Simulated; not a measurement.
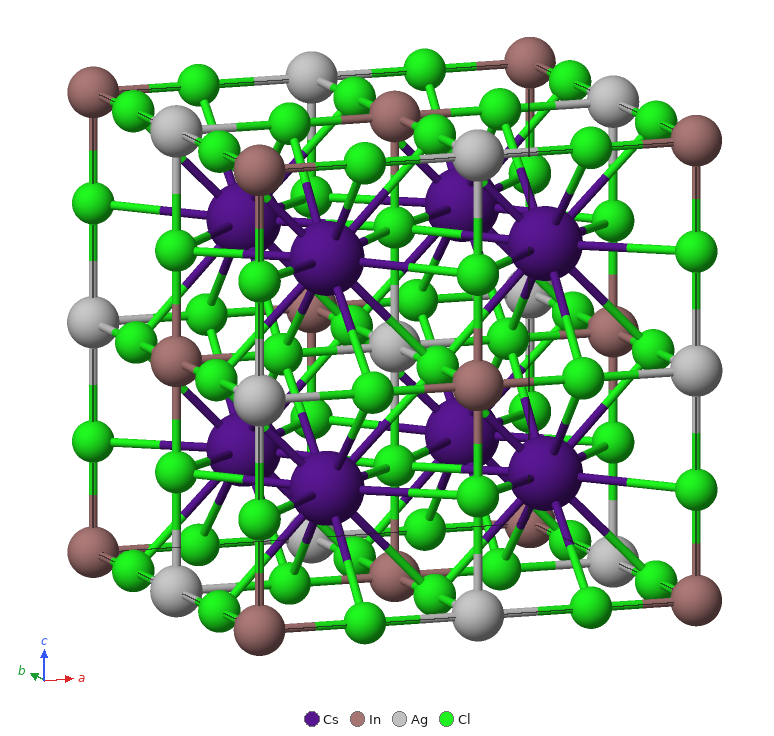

Ball-and-stick representation of a periodic structure, projected slightly off an axis. One conventional unit cell is framed, with atoms on its boundary repeated. Cell: a = 10.66 Å, b = 10.66 Å, c = 10.66 Å, α = 90.00°, β = 90.00°, γ = 90.00°.

Its origin is a measured structure from the Crystallography Open Database. Earlier steps of the study may have refined or changed the cell and positions. An electronic-structure calculation with the program was run on it.

Notes on the structure:

The solid is Cs₂InAgCl₆. Its lattice is face-centred cubic, its space group Fm-3m (No. 225). Prototype: double perovskite (elpasolite, K₂NaAlF₆ type). It has 40 atoms to the cell (8 Cs, 4 In, 4 Ag, 24 Cl). About every Cs there are twelve Cl in a cuboctahedral arrangement at about 3.8 Å. Each In atom has six Cl in an octahedral arrangement at about 2.6 Å around it. Around each Ag lie six Cl in an octahedral arrangement at about 2.8 Å. Each Cl is bonded to four Cs, one In and one Ag in a distorted octahedral arrangement (about 3.8 Å to Cs, 2.6 Å to In, 2.8 Å to Ag). The bonds build a three-dimensional framework.

Run with DFT PBE, scalar-relativistic, plane waves, PAW and these settings: 420 eV cutoff, k-points about 0.17 Å⁻¹ apart, Gaussian smearing of 0.02 eV, no spin polarisation.

How large a gap does the method give, if there is one?

A semiconductor at this level, with a gap of 1.03 eV, direct.

What charge does Bader's analysis assign to each element?

Cs +0.88 e; In +1.59 e; Ag +0.64 e; Cl -0.66 e.

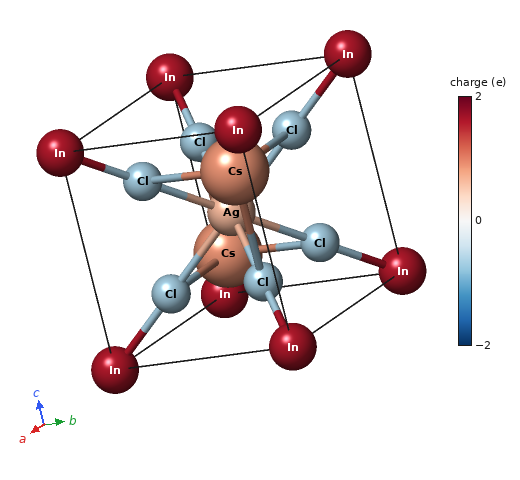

The atoms coloured by those charges. The run's cell of 10 atoms is drawn, so axes and origin can differ from the first picture.

Is the structure in equilibrium?

Yes. All forces vanish to within 0.01 eV/Å. The pressure is 0.0 GPa, close to zero.

Timing: a run of the PBE single point behind this (10 atoms in its input) took 90 s on 2 threads of Arm Neoverse V1, with a peak memory of 1.3 GiB. Launch command: `dft run input.yaml --threads 2 --pin off --max-ram 5120MiB --backend cpu --events-out ev --progress --plain --runs-dir out`. The host was shared, and the program was a development build.
